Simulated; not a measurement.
System: LaNbO₄, space group I4_1/a (No. 88).

The given structure:
```xyz
12
Lattice="-2.6850 2.6850 5.7499 2.6850 -2.6850 5.7499 2.6850 2.6850 -5.7499" Properties=species:S:1:pos:R:3 pbc="T T T"
La    0.0000    0.0000    5.7499
La    2.6850    0.0000    2.8749
Nb    0.0000    0.0000    0.0000
Nb    0.0000    2.6850    2.8749
O     1.3057    0.8809    1.0015
O     1.8041    1.3057   -1.8734
O     1.3793    1.8041    6.7513
O     0.8809    1.3793    3.8764
O     1.3793   -0.8809    7.6233
O     0.8809    4.0643   -1.0015
O     1.3057    3.5659    1.8734
O     1.8041   -1.3793    4.7484
```

Calculation: Born effective charges by linear response at the zone centre, in units of the proton charge, Cartesian axes of the given cell; DFT, PBEsol, plane waves, PAW. Level: PBEsol, no spin polarisation.

periodic directions 3; potentials PAW; wave cutoff 420 eV; k mesh 6×6×6.

Describe the result: the mean Born effective charge of each atom. The cases: La 1; La 2; Nb 1; Nb 2; O 1; O 2; O 3; O 4; O 5; O 6; O 7; O 8.

Nb 1 and Nb 2 share the largest size, 5.12 e, and the charges add up to 0.00 e. O 1, O 2, O 3, O 4, O 5, O 6, O 7 and O 8 are equally anisotropic; for O 1: its diagonal components run from −2.79 to −2.20 e.

| atom | mean Born effective charge (e) | Born charge xx (e) | Born charge zz (e) |
| --- | --- | --- | --- |
| La 1 | 4.66 | 4.743 | 4.499 |
| La 2 | 4.66 | 4.743 | 4.499 |
| Nb 1 | 5.12 | 5.234 | 4.906 |
| Nb 2 | 5.12 | 5.234 | 4.906 |
| O 1 | −2.45 | −2.790 | −2.351 |
| O 2 | −2.45 | −2.198 | −2.351 |
| O 3 | −2.45 | −2.790 | −2.351 |
| O 4 | −2.45 | −2.198 | −2.351 |
| O 5 | −2.45 | −2.790 | −2.351 |
| O 6 | −2.45 | −2.198 | −2.351 |
| O 7 | −2.45 | −2.790 | −2.351 |
| O 8 | −2.45 | −2.198 | −2.351 |

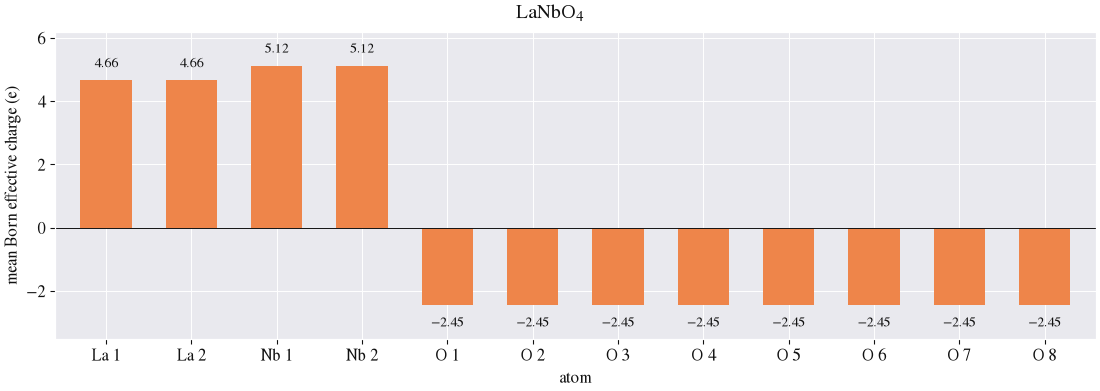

Cost: the PBEsol phonon run behind this took 9 min on 4 threads of Intel Xeon Platinum 8488C (Sapphire Rapids), with a peak memory of 4.7 GiB. The command was `dft run input.yaml --threads 4 --pin off --max-ram 7372MiB --backend cpu --events-out ev --progress --plain --runs-dir out`. The host was shared, so the time is rough. The program was a development build.
